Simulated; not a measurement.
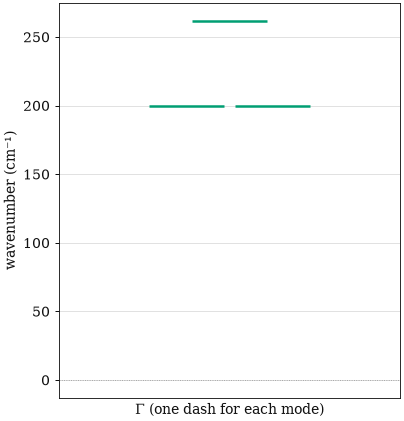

The plot gives the computed zone-centre optical phonon frequencies (the three acoustic modes are left out) for Ru, space group P6_3/mmc (No. 194).

The given structure:
```
Ru
1.0
     2.69169    0.00000    0.00000
    -1.34585    2.33107    0.00000
     0.00000    0.00000    4.25174
Ru
2
Direct
  0.33333 0.66667 0.25000
  0.66667 0.33333 0.75000
```

Computed with an electronic-structure code: harmonic phonon frequencies at the zone centre with atoms at rest in the given cell, without the long-range term of polar modes, the three translations left out, imaginary frequencies are negative; plane waves with PAW datasets, Γ-centred k mesh. Level: PBEsol, no spin polarisation.

```
       setting            value
   wave cutoff           420 eV
        k mesh         18×18×10
   occupations      Fermi–Dirac
smearing width          0.15 eV
      pressure            0 GPa
 phonon method  linear response
```

This calculation gives: highest mode 261.7 cm⁻¹ and lowest optical mode 199.6 cm⁻¹.

Now the cell is expanded by 2.0 % in volume, to 13.61 Å³/atom, with its shape relaxed. How do these quantities change?

The highest mode falls from 261.7 to 247.2 cm⁻¹ (−5.5 %) and the lowest optical mode falls from 199.6 to 193.8 cm⁻¹ (−2.9 %). The shift of the highest mode amounts to a Grüneisen parameter of 2.88.

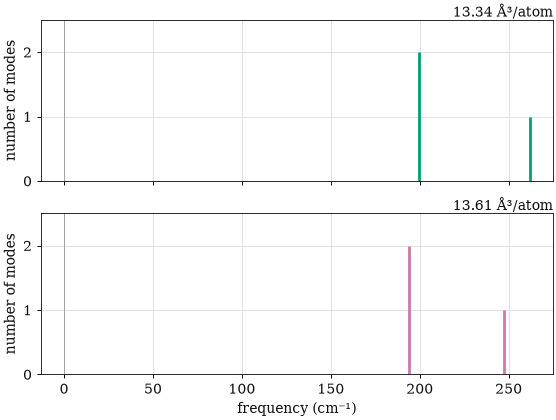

The two results together.

For both, limits of the calculation: metal sensitive to the k mesh.

Cost: of two timed runs behind this (PBEsol phonon), the shorter needed 28 s of wall time and the longer 29 s, on one thread of AMD EPYC 9R45 (Zen 5). Launch command: `dft run input.yaml --threads 1 --pin off --max-ram 3072MiB --backend cpu --events-out ev --progress --plain --runs-dir out`. The hosts were shared, and the program was a development build.
